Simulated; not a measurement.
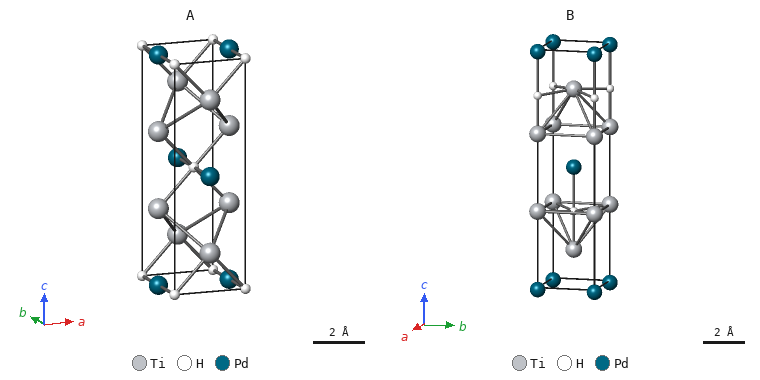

Two structures of Ti2HPd, each relaxed to rest (conventional cells in solid outline, small ones repeated, not to one scale). Method: DFT PBE, scalar-relativistic, plane waves, PAW, without spin polarisation.

> Identify the two structures.

A: 8 atoms a cell on a body-centred orthorhombic lattice, Immm. B: 8 atoms a cell on a body-centred tetragonal lattice, I4mm.

> What is the energy order of the two?

B is lower, by 169 meV/atom at this level of theory (energies at zero smearing). Volumes: A 12.9, B 12.5 Å³/atom.

Of two timed runs behind this (PBE cell relaxation; inputs of 4 atoms), the shorter needed 89 s of wall time and the longer 2.6 min, on 2 threads of AMD EPYC 7R13 (Zen 3). The hosts were shared, and the program was a development build.
